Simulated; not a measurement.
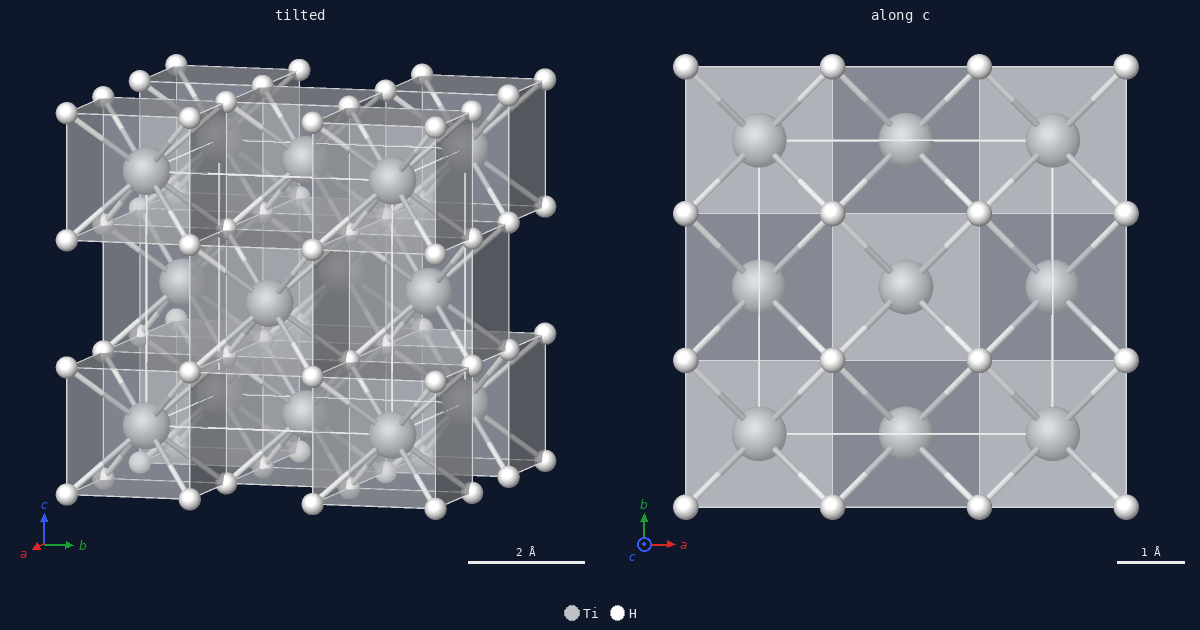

Drawn in the polyhedral manner and seen slightly off an axis and along the c axis. Atoms at the boundary of the conventional unit cell (the box) are drawn once for each face, edge or corner they touch. Some neighbours outside the box are added.

TiH2, fluorite (CaF₂ type), space group Fm-3m (No. 225), a = 4.423 Å, b = 4.423 Å, c = 4.423 Å, α = 90.00°, β = 90.00°, γ = 90.00°. The structure comes from a structure as deposited in the Crystallography Open Database. Earlier steps of the study may have refined or changed the cell and positions. The program was used for an electronic-structure calculation on it.

This one geometry was computed with an electronic-structure code (DFT, plane waves, PAW) at three levels of theory: PBEsol, r2SCAN and PBE.

> Which level gives the highest pressure at this volume, and what does that say about its equilibrium volume?

Highest: PBE (0.0 GPa), which points to the largest equilibrium volume. Lowest, with the smallest volume: PBEsol (-4.5 GPa). Levels within 0.5 GPa of each other can't be told apart.

> How does the band gap change with the level of theory?

All levels give a metal.

> Collect the results in a table.

| level | cutoff (eV) | k-mesh of the run's cell | gap (eV) | pressure (GPa) |
| --- | --- | --- | --- | --- |
| PBEsol | 420 | 16×16×16 | metal | -4.5 |
| r2SCAN | 500 | 16×16×16 | metal | -1.8 |
| PBE | 420 | 16×16×16 | metal | 0.0 |

Gaps are taken on the k-mesh, the band path or extra points of each run.

Wall-clock times with 3 atoms in the input: PBE single point, 21 s; PBEsol single point, 23 s; r2SCAN single point, 26 s. They ran on one thread of Arm Neoverse V1. Launch command: `dft run input.yaml --threads 1 --pin off --max-ram 2560MiB --backend cpu --events-out ev --progress --plain --runs-dir out`. The times give a sense of scale, and aren't a controlled comparison. The hosts were shared with other jobs. The program was a development build.
